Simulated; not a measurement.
Input

```
crystal:
  lattice:
    - [7.3298311005, 0.0, 0.0]
    - [0.0, 7.3298311005, 0.0]
    - [0.0, 0.0, 7.3298311005]
  atoms:
    - { symbol: Eu, position: [0.6765261968, 0.4064471138, 0.2182279247], spin: 7.32 }
    - { symbol: Eu, position: [0.5821024331, 0.9585523985, 1.0066768761], spin: 7.31 }
    - { symbol: Eu, position: [0.6891320089, 0.9322827039, 0.5105242839], spin: 7.4 }
    - { symbol: Eu, position: [0.2185219563, 0.9691211797, 0.4161262859], spin: 7.25 }
    - { symbol: Eu, position: [0.9719953325, 0.7056218933, 0.0027484779], spin: 7.34 }
    - { symbol: Eu, position: [0.2561599746, 0.3512795137, 0.7891401448], spin: 7.23 }
    - { symbol: Ge, position: [0.3565166891, 0.5626906678, 0.426721597] }
    - { symbol: Ge, position: [0.1059776963, 0.3549054764, 0.1902343609] }
    - { symbol: Ge, position: [0.8078174693, 0.3367917579, 0.8249603644] }
    - { symbol: Ge, position: [1.0099686236, 0.6212430994, 0.5125257049] }
    - { symbol: Ge, position: [0.583468996, 0.6045673946, 0.8212604341] }
    - { symbol: Ge, position: [-0.0105437347, 0.0260600589, 0.7803779522] }
    - { symbol: Pd, position: [0.3546704772, 0.6185782629, 0.0924674587] }
    - { symbol: Pd, position: [0.8888318152, 0.0680530088, 0.1939406475] }
    - { symbol: Pd, position: [0.9670451685, 0.2790793544, 0.5123295979] }
    - { symbol: Pd, position: [0.567937011, 0.3455191745, 0.5778947701] }
    - { symbol: Pd, position: [0.2173061015, 0.0621490742, 0.03931823] }
    - { symbol: Pd, position: [0.2876975853, 0.7946956327, 0.7424728156] }
basis:
  ecutwfc: 420
kpoints:
  mp_grid: { grid: [2, 2, 2] }
hamiltonian:
  xc: pbesol
scf:
  occupations: { method: gaussian, width: 0.05 }
  lower_state_search: "off"
  n_extra_bands: 126
output:
  forces: true
  stress: true
  eigenvalues: true
  populations: true
  dos: { projected: true, de: 0.05 }
  bader: true
  write_density: true
  write_potential: true
  elf: true
  volumetric_format: npy
magnetization:
  spin_polarized: true
checkpoint:
  read: start.run
  write: ck
  compress: false
  write_wavefunctions: false
  write_every: 100000
```

Launched as:

```sh
dft run input.yaml --threads 8 --pin off --max-ram 14336MiB --backend cpu --events-out ev --progress --plain --runs-dir out
```

Not relaxed (largest force component 0.8 eV/Å); no Hubbard U on the f states and no spin–orbit coupling; spin-polarised.

These are results of DFT PBEsol, scalar-relativistic, plane waves, PAW, not measurements.

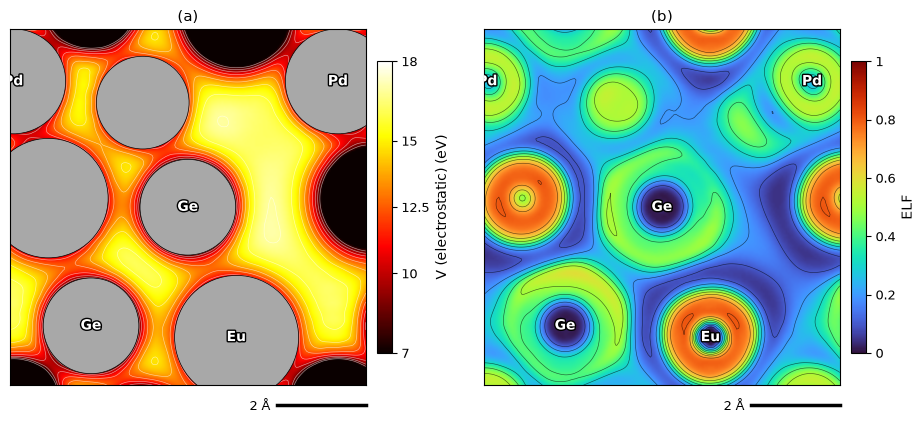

EuGePd (amorphous cell). (a) electrostatic potential (local pseudopotential plus Hartree) felt by an electron; (b) ELF on the (010) plane of the calculation cell. Grey discs cover the atomic cores in the potential map.

What do the fields say about this system?

- Atoms in the plane: Eu, Ge and Pd.
- Atoms just off the plane (Eu, 0.4 Å away and Pd, 0.6 Å away) can leave unmarked features too.
- The features right at Eu and Pd lie inside the PAW spheres, where the map follows smoothed inner orbitals and isn't to be read closely.
- Outside the cores the potential energy rises away from the atoms and is highest about 1.9 Å from the nearest atoms; its zero is arbitrary.

The PBEsol single point behind this (18 atoms in its input) needed 66 s on 8 threads of Arm Neoverse V1, with a peak memory of 3.7 GiB. The host was shared, and the program was a development build.
